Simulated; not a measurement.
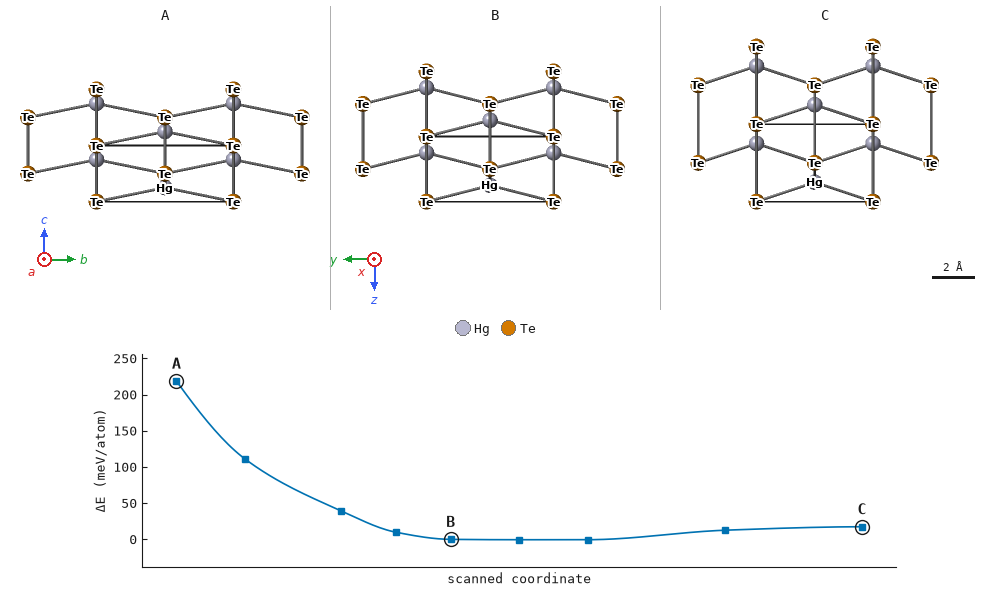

A scan of a crystal of HgTe (I-4m2) along one coordinate. x, y and z are the Cartesian axes of the input. Style: ball-and-stick. Shown: the conventional cell (2 times the calculation's cell), repeated 1 × 1 × 2 with one cell outlined, along the a axis. Lengths and directions refer to the drawn axes.

The calculation used an electronic-structure code, DFT r2SCAN, scalar-relativistic, plane waves, PAW. (plane-wave cutoff 500 eV; k-point mesh 18 × 18 × 18; occupations gaussian; smearing width 0.15 eV; no spin polarisation). Energies (free energies at the smearing named) are counted from the cell as listed in its source, which wasn't relaxed.

What is being scanned?

The ratio of the cell's length along z to its lengths across, counted as 1 for the reference, is changed at fixed volume (a c/a path), with the atoms kept at their fractional coordinates. In the frames the relative ratio is 0.80 (A), 1.00 (B), 1.30 (C). Of the computed points the lowest is at the relative ratio 1.05, −0.5 meV/atom. The unrelaxed reference is under a pressure of −1.2 GPa. The distortion keeps the space group I-4m2. At the relative ratio 1.30 the cell of the drawing goes a 6.091 → 5.581 Å, b 6.091 → 5.581 Å, c 3.119 → 3.715 Å.

Timing: 8 of the runs behind this (r2SCAN single point; inputs of 2 atoms) needed 66 to 92 s of wall time each (median 73 s), on one thread of Intel Xeon Platinum 8488C (Sapphire Rapids). Launch command: `dft run input.yaml --threads 1 --pin off --max-ram 2560MiB --backend cpu --events-out ev --progress --plain --runs-dir out`. The hosts were shared, so the times are rough. The program was a development build.
